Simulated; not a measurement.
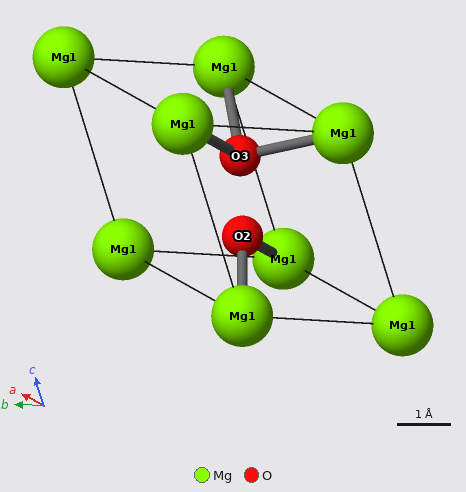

The structure as given in the input (ball-and-stick view of the cell of the calculation, set on other vectors, seen at an oblique angle; atoms are numbered from 1 in the order of the input). An atom can appear more than once, as a periodic image.

**MgO2: one change and its effect**

System: MgO2 (P1, 3 atoms in the cell).
Method of run 1: DFT r2SCAN, scalar-relativistic, plane waves, PAW, no spin polarisation.

The structure derives from a Materials Project entry. Text and figures count atoms from 1; the logs count them from 0 in places.

**The input, run 1**
```yaml
crystal:
  lattice:
    - [1.604761016, 0.9265092046, 3.4939788749]
    - [-1.604761016, 0.9265092046, 3.4939788749]
    - [0.0, -1.8530184092, 3.4939788749]
  atoms:
    - { symbol: Mg, position: [0.0, 0.0, 0.0] }
    - { symbol: O, position: [0.2885782072, 0.5689937928, 0.428786] }
    - { symbol: O, position: [0.571214, 0.571214, 0.571214] }
basis:
  ecutwfc: 500
kpoints:
  mp_grid: { grid: [12, 12, 12] }
hamiltonian:
  xc: r2scan
scf:
  occupations: { method: gaussian, width: 0.05 }
output:
  forces: true
  stress: true
  eigenvalues: true
```

Command:
```bash
dft run input.yaml --threads 1 --pin off --max-ram 2560MiB --backend cpu --events-out ev --progress --plain --runs-dir out
```

Hardware: 1 thread of Intel Xeon (Sapphire Rapids), 32 GiB of memory available, shared host.

**Output, shortened to warnings, some set-up lines, iterations and results (run 1)**
```
Basis set: ecut = 500 eV, 775 PW (Γ), exchange–correlation on 120×120×120 points (64 copies of the dense FFT grid, shifted against one another)
Symmetry: 1 space group operations
k-points: 868 of 1728 (time reversal used)
Initial density: superposition of atomic densities (neutral atoms: chi_scale 0, normalization atom), corrected by the library's trained network
[...]
SCF iter   1: F=—  HF=-3063.048118 eV  |F-HF|=—  |Δ(HF+E_count)|=         —  Δρ=1.13e-2  dr2=1.35e-2  dr2_τ=1.24e-1  ethr=1.77e-3  ⟨swp⟩=5.5  Hψ=71011  notcnv=0
SCF iter   2: F=—  HF=-3063.117025 eV  |F-HF|=—  |Δ(HF+E_count)|=   6.89e-2  Δρ=5.38e-3  dr2=3.12e-3  dr2_τ=3.19e-4  ethr=6.15e-5  ⟨swp⟩=2.0  Hψ=33012  notcnv=0
SCF iter   3: F=—  HF=-3063.117783 eV  |F-HF|=—  |Δ(HF+E_count)|=   7.58e-4  Δρ=3.30e-3  dr2=2.65e-3  dr2_τ=3.41e-4  ethr=1.42e-5  ⟨swp⟩=2.0  Hψ=21617  notcnv=0
SCF iter   4: F=—  HF=-3063.117215 eV  |F-HF|=—  |Δ(HF+E_count)|=   5.68e-4  Δρ=7.81e-4  dr2=9.66e-5  dr2_τ=1.71e-5  ethr=1.21e-5  ⟨swp⟩=2.0  Hψ=17728  notcnv=0
SCF iter   5: F=—  HF=-3063.117210 eV  |F-HF|=—  |Δ(HF+E_count)|=   5.34e-6  Δρ=1.61e-4  dr2=4.48e-6  dr2_τ=8.53e-7  ethr=4.39e-7  ⟨swp⟩=2.1  Hψ=16954  notcnv=0
SCF iter   6: F=—  HF=-3063.117210 eV  |F-HF|=—  |Δ(HF+E_count)|=   3.42e-7  Δρ=5.14e-5  dr2=2.80e-7  dr2_τ=5.59e-8  ethr=2.04e-8  ⟨swp⟩=2.1  Hψ=18638  notcnv=0
SCF iter   7: F=-3063.117210 eV  HF=-3063.117210 eV  |F-HF|=3.74e-9  |Δ(HF+E_count)|=   3.45e-7  Δρ=9.56e-6  dr2=1.27e-8  dr2_τ=1.76e-9  ethr=4.55e-10  ⟨swp⟩=5.1  Hψ=58896  …
SCF 1 converged in 7 iterations: F = -3063.117210 eV  dr2 = 1.27e-8
SCF converged after 7 iterations
Free energy (F): -3063.117210 eV
Harris-Foulkes:  -3063.117210 eV  (|F-HF|=3.74e-9)
Internal energy: -3063.117210 eV  (E = F + TS)
E sigma→0 (E₀):  -3063.117210 eV
Fermi energy:    6.819548 eV
--- Per-component energies (eV) ---
  E_band       = -380.812339
  E_kinetic    = 426.704176
  E_local      = -2154.696344  (includes V_loc(G=0)·N_el)
  E_nonlocal   = 190.985585
  E_hartree    = 752.847386
  E_xc         = -173.791234
  E_vxc        = -251.205703  (∫ρ·V_xc dr)
  E_paw        = -614.846855  (= ΣΔE_a)
  E_vpaw       = -114.906982  (= ΣTr[D̂ρ^β])
  E_aug_tail   = 0.002048  (compensation charges beyond the density's cutoff)
  E_vtau       = 16.610959  (kinetic-family band-sum trace: ∫τ·v_τ [+ j·A + Jᵃ·Aᵃ] dr)
  E_ewald      = -1490.231883
  E_core_change = -0.090090  (= ΣΔE_core)
  E_smearing   = -0.000000  (= −TS)
  E_closure    = -0.000000  (closes the sum)
  Σ components = -3063.117210   (vs F -3063.117210, Δ=0.00e0)
--- Forces (eV/Å), atoms counted from 1 ---
  atom   1  Mg    -2.06872351     1.51467336    -1.48439731
  atom   2  O      3.01928660    -1.67306882     2.73422393
  atom   3  O     -0.95056062     0.15840234    -1.24980306
  max |Σ_I F_I| component: 2.36e-5 eV/Å
--- Stress (GPa, compression-positive) ---
        2.690314      -8.758296       5.611730
       -8.758312       1.458350      -7.899667
        5.611732      -7.899662     -10.923479
  P = ⅓ Tr σ = -2.2583 GPa (-22.583 kbar)
```

Run 2 used a changed input.

**The two runs side by side**

```csv
quantity,run 1,run 2
outcome,converged,converged
free energy per atom (eV),−1021.0391,−1021.0620
gap on the mesh (eV),2.28,1.40
pressure (GPa),−2.26,−4.55
largest force (eV/Å),4.404,3.751
SCF iterations,7,7
irreducible k-points,868,189
plane waves at Γ,775,775
wall time (shared host),47 s,11 s
```

What was changed in the input?

The change (lines with − go, lines with + come):
```diff
-    - { symbol: O, position: [0.2885782072, 0.5689937928, 0.428786] }
+    - { symbol: O, position: [0.407320501, 0.407320501, 0.407320501] }
```

With the same functional and potentials, run 2 lies 22.9 meV per atom lower. The gap on the mesh goes from 2.28 to 1.40 eV. The pressure goes from −2.26 to −4.55 GPa. The largest force goes from 4.404 to 3.751 eV/Å. The number of SCF iterations is the same. The irreducible k-points go from 868 to 189. On the same kind of shared host run 2 took about 0.23 times as long.

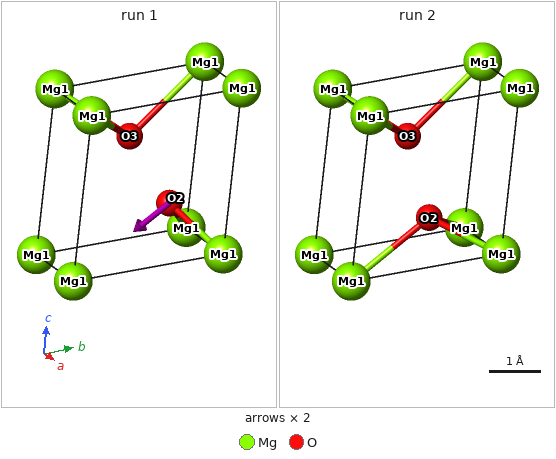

The two input geometries at one scale (ball-and-stick view of the reduced cell, seen slightly off an axis). The pink arrows on the first give the shifts of the atoms relative to the cell, magnified 2 times. O2 moves most: 0.50 Å. Mg stays in place. The lattice vectors keep their values. Among the contacts that change: Mg1–O2 2.466 → 2.009 Å.

**Output, shortened to warnings, some set-up lines, iterations and results (run 2)**
```
Basis set: ecut = 500 eV, 775 PW (Γ), exchange–correlation on 120×120×120 points (64 copies of the dense FFT grid, shifted against one another)
Symmetry: 6 space group operations
k-points: 189 of 1728 (time reversal used)
Initial density: superposition of atomic densities (neutral atoms: chi_scale 0, normalization atom), corrected by the library's trained network
[...]
SCF iter   1: F=—  HF=-3063.110600 eV  |F-HF|=—  |Δ(HF+E_count)|=         —  Δρ=1.50e-2  dr2=2.05e-2  dr2_τ=9.97e-2  ethr=1.77e-3  ⟨swp⟩=5.4  Hψ=15409  notcnv=0
SCF iter   2: F=—  HF=-3063.186021 eV  |F-HF|=—  |Δ(HF+E_count)|=   7.54e-2  Δρ=7.65e-3  dr2=5.92e-3  dr2_τ=4.99e-4  ethr=9.32e-5  ⟨swp⟩=2.0  Hψ=7001  notcnv=0
SCF iter   3: F=—  HF=-3063.188359 eV  |F-HF|=—  |Δ(HF+E_count)|=   2.34e-3  Δρ=6.68e-3  dr2=1.20e-2  dr2_τ=1.30e-3  ethr=2.69e-5  ⟨swp⟩=2.0  Hψ=4872  notcnv=0
SCF iter   4: F=—  HF=-3063.185940 eV  |F-HF|=—  |Δ(HF+E_count)|=   2.42e-3  Δρ=8.82e-4  dr2=1.22e-4  dr2_τ=2.07e-5  ethr=2.69e-5  ⟨swp⟩=2.0  Hψ=4456  notcnv=0
SCF iter   5: F=—  HF=-3063.185926 eV  |F-HF|=—  |Δ(HF+E_count)|=   1.43e-5  Δρ=2.20e-4  dr2=6.37e-6  dr2_τ=2.13e-6  ethr=5.56e-7  ⟨swp⟩=2.2  Hψ=4026  notcnv=0
SCF iter   6: F=—  HF=-3063.185928 eV  |F-HF|=—  |Δ(HF+E_count)|=   1.77e-6  Δρ=6.50e-5  dr2=4.24e-7  dr2_τ=8.86e-8  ethr=2.90e-8  ⟨swp⟩=2.6  Hψ=4099  notcnv=0
SCF iter   7: F=-3063.185928 eV  HF=-3063.185928 eV  |F-HF|=1.68e-8  |Δ(HF+E_count)|=   4.18e-7  Δρ=1.19e-5  dr2=1.74e-8  dr2_τ=2.34e-9  ethr=4.55e-10  ⟨swp⟩=5.2  Hψ=12871  …
SCF 1 converged in 7 iterations: F = -3063.185928 eV  dr2 = 1.74e-8
SCF converged after 7 iterations
Free energy (F): -3063.185928 eV
Harris-Foulkes:  -3063.185928 eV  (|F-HF|=1.68e-8)
Internal energy: -3063.185928 eV  (E = F + TS)
E sigma→0 (E₀):  -3063.185928 eV
Fermi energy:    5.816722 eV
--- Per-component energies (eV) ---
  E_band       = -378.828373
  E_kinetic    = 424.987015
  E_local      = -2154.368212  (includes V_loc(G=0)·N_el)
  E_nonlocal   = 190.840081
  E_hartree    = 754.136362
  E_xc         = -173.585970
  E_vxc        = -250.891046  (∫ρ·V_xc dr)
  E_paw        = -614.341961  (= ΣΔE_a)
  E_vpaw       = -114.261025  (= ΣTr[D̂ρ^β])
  E_aug_tail   = 0.002117  (compensation charges beyond the density's cutoff)
  E_vtau       = 16.593240  (kinetic-family band-sum trace: ∫τ·v_τ [+ j·A + Jᵃ·Aᵃ] dr)
  E_ewald      = -1490.765270
  E_core_change = -0.090090  (= ΣΔE_core)
  E_smearing   = -0.000000  (= −TS)
  E_closure    = 0.000000  (closes the sum)
  Σ components = -3063.185928   (vs F -3063.185928, Δ=0.00e0)
--- Forces (eV/Å), atoms counted from 1 ---
  atom   1  Mg     0.00000000    -0.00000000    -0.69154346
  atom   2  O     -0.00000000     0.00000000     3.75097468
  atom   3  O      0.00000000    -0.00000000    -3.05944854
  max |Σ_I F_I| component: 1.73e-5 eV/Å
--- Stress (GPa, compression-positive) ---
        3.494761       0.000000       0.000000
        0.000000       3.494761       0.000000
        0.000000       0.000000     -20.651884
  P = ⅓ Tr σ = -4.5541 GPa (-45.541 kbar)
```
